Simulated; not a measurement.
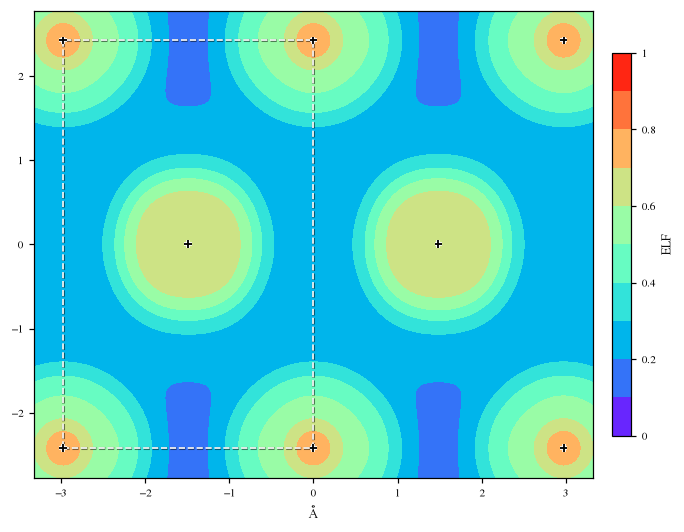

The ELF on a plane through atoms (crosses mark nuclei in the plane).

Method: DFT, PBE, PAW with the program's default frozen-core files, scalar-relativistic.

Candidates:
A. YTe, a = 4.29 Å, b = 4.29 Å, c = 10.66 Å, α = 90.00°, β = 90.00°, γ = 120.00°. Space group R-3m; changed on purpose from its base cell (equal xy, yz and zx shear strains of +1 %, PAW files); computed pressure about 2 GPa in this cell; computed without spin polarisation.
B. HgPt, a = 2.97 Å, b = 2.97 Å, c = 3.83 Å, α = 90.00°, β = 90.00°, γ = 90.00°. Space group P4/mmm; computed pressure about 12 GPa in this cell.

Q: Which system is this?

A: Candidate B: HgPt on the (011̄) plane of the conventional cell, which holds Hg and Pt. Hg–Pt (2.84 Å): the ELF is about 0.25 at the midpoint (no shared electron pair shows on this line). Hg–Hg (2.97 Å): the ELF is about 0.15 at the midpoint (no localised pair shows between them).

Time and hardware: of two timed runs behind this (inputs of 2 atoms), the shorter took 16 s of wall time and the longer 21 s, on one thread of Arm Neoverse V1. The hosts were shared with other jobs. The program was a development build.
